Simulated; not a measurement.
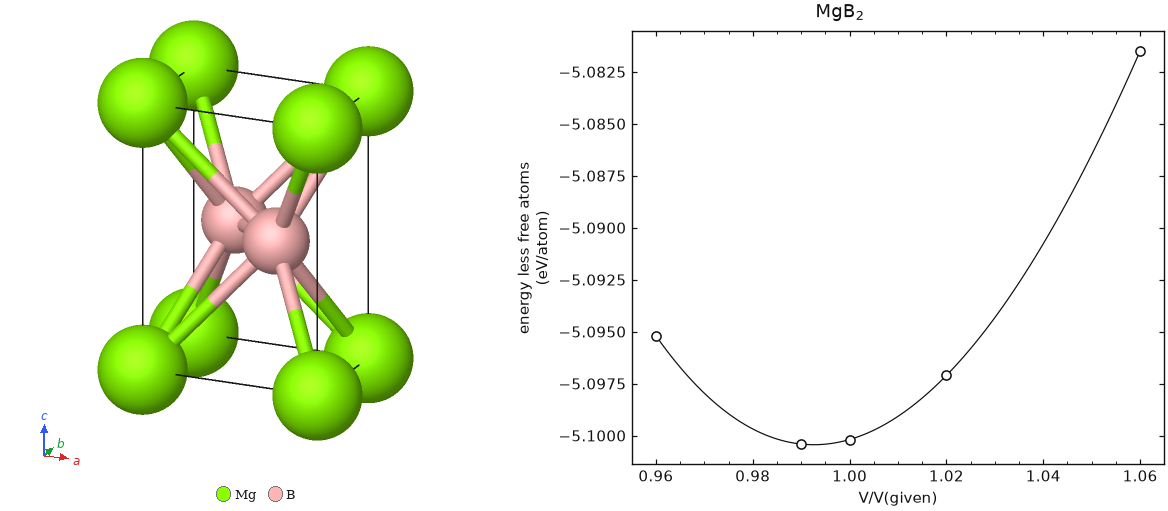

The figure shows the energy less free atoms against V/V(given) for MgB₂, space group P6/mmm (No. 191). The conventional cell is drawn beside the plot.

Starting cell:
```cif
data_structure
_symmetry_space_group_name_H-M 'P 1'
_symmetry_Int_Tables_number 1
_cell_length_a 3.0850
_cell_length_b 3.0850
_cell_length_c 3.5230
_cell_angle_alpha 90.000
_cell_angle_beta 90.000
_cell_angle_gamma 120.000
_cell_volume 29.04
loop_
_atom_site_label
_atom_site_type_symbol
_atom_site_fract_x
_atom_site_fract_y
_atom_site_fract_z
_atom_site_occupancy
Mg1 Mg 0.00000 0.00000 0.00000 1
B1 B 0.33333 0.66667 0.50000 1
B2 B 0.66667 0.33333 0.50000 1
```

Calculation: periodic Kohn-Sham DFT of a crystal at fixed atoms, scaled to the stated factor times the given cell; pressure positive in compression, energy less spherical unpolarised free atoms. Level: PBE.

method all-electron LAPW; relativity scalar; k mesh 12×12×9; occupations Fermi–Dirac; smearing width 0.05 eV; basis error target 0.5 (meV/atom); nucleus Gaussian.

V(given) is 9.68 Å³/atom.

From this curve and the settings, what does the calculation give for the pressure at the same points?

The pressure falls from 5.4 GPa at V/V(given) 0.96 to −8.9 GPa at 1.06, and changes sign near 0.99.

| V/V(given) | pressure (GPa) |
| --- | --- |
| 0.96 | 5.4 |
| 0.99 | 0.4 |
| 1.00 | −1.1 |
| 1.02 | −3.9 |
| 1.06 | −8.9 |

Caveats: the atomic fractions, and in a volume scan the shape, are frozen while scaling, which makes layered, chain and framework solids too stiff.

Timing: 5 timed runs behind this (inputs of 3 atoms) needed 7 to 11 s of wall time each (median 7.2 s), on one thread of Intel Xeon 6975P-C (Granite Rapids). Launch command: `dft run input.yaml --threads 1 --pin off --max-ram 6144MiB --backend cpu --events-out ev --progress --plain --runs-dir out`. The hosts were shared with other jobs. The program was a development build.
